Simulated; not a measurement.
Given this structure:

```
Te Mo
1.0
     3.45442    0.00000    0.00000
    -1.72721    2.99161    0.00000
     0.00000    0.00000   16.99809
Te Mo
2 1
Direct
  0.33333 0.66667 0.39239
  0.33333 0.66667 0.60761
  0.00000 0.00000 0.50000
```

What would you see if this were drawn?

The solid is Te2Mo. Cell content: 2 Te, 1 Mo, that is 1 formula unit. About every Te there are three Mo in a trigonal pyramidal arrangement at 2.71 Å. The Mo atoms are each bonded to six Te in a trigonal prismatic arrangement at 2.71 Å. The contacts within bonding distance build Te2Mo layers parallel to (001).

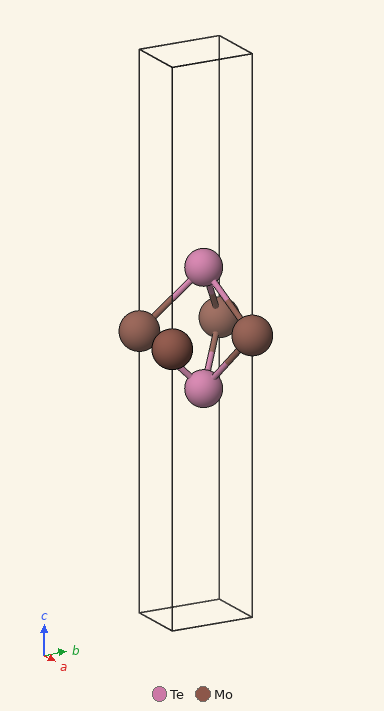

This ball-and-stick model is shown slightly off an axis. The parallelepiped is the simulation cell. Colours: tellurium pink, molybdenum brown.

The model was built from a structure listed in the Materials Project. Later steps of the study changed the cell or its atoms. A calculation with the program used it as input.

The run behind this (3 atoms in its input, 2 SCF iterations) took 2.6 min on one thread of Intel Xeon at 2.5 GHz (Skylake/Cascade Lake), with a peak memory of 0.8 GiB. The host was shared, and the program was a development build.
